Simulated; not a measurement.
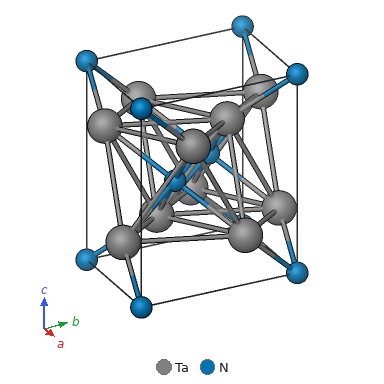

System: Ta₂N, space group P-31m (No. 162). The picture shows the cell.

Structure:
```
CELL_PARAMETERS angstrom
5.31452 0.00000 0.00000
-2.65726 4.60251 0.00000
0.00000 0.00000 4.95837
ATOMIC_POSITIONS crystal
Ta 0.66712 0.66712 0.75286
Ta 0.00000 0.33288 0.75286
Ta 0.33288 0.00000 0.75286
Ta 0.33288 0.33288 0.24714
Ta 0.00000 0.66712 0.24714
Ta 0.66712 0.00000 0.24714
N 0.66667 0.33333 0.50000
N 0.33333 0.66667 0.50000
N 0.00000 0.00000 0.00000
```

Calculation: elastic stress-strain coefficients at zero temperature from small strains of the given cell, Voigt order xx yy zz yz xz xy, Cartesian axes of the cell vectors; plane waves with PAW datasets, Γ-centred k mesh. Level: PBE, no spin polarisation.

| setting | value |
| --- | --- |
| wave cutoff | 420 eV |
| k mesh | 12×12×8 |
| occupations | Fermi–Dirac |
| smearing width | 0.15 eV |
| ions | clamped |
| strain amplitude | 0.005 |

What does the calculation give for the Young's modulus as a function of direction in the xy, xz and yz planes?

Over all directions E runs from 343 to 463 GPa, a ratio of 1.35. E is 368 GPa along x, 368 GPa along y and 343 GPa along z, and 390 GPa along the body diagonal x + y + z. The Hill averages are K = 283 GPa and G = 156 GPa with the ions clamped, Poisson's ratio 0.27; K/G = 1.81.

Stiffness matrix C (GPa), Voigt order:
```tsv
	xx	yy	zz	yz	xz	xy
xx	474.7	169.6	198.5	0.0	20.1	0.0
yy	169.6	474.7	198.5	0.0	-20.1	0.0
zz	198.6	198.6	465.5	0.0	0.0	0.0
yz	0.0	0.0	0.0	177.9	0.0	-20.1
xz	20.1	-20.1	0.0	0.0	177.9	0.0
xy	0.0	0.0	0.0	-20.1	0.0	152.5
```

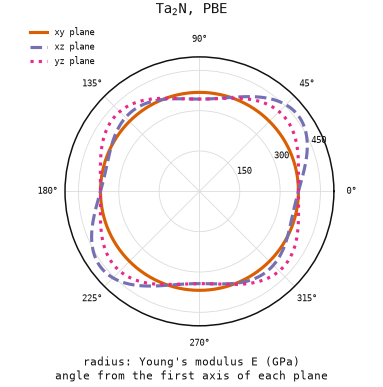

Note: metal sensitive to the k mesh; no spin polarisation, a magnetic state may lie lower.

Run time: the PBE elastic-constant run behind this (9 atoms in its input) took 8.1 min (wall time) on 2 threads of Intel Xeon Platinum 8488C (Sapphire Rapids), with a peak memory of 2.9 GiB. Launch command: `dft run input.yaml --threads 2 --pin off --max-ram 7168MiB --backend cpu --events-out ev --progress --plain --runs-dir out`. The host was shared, so the time is rough. The program was a development build.
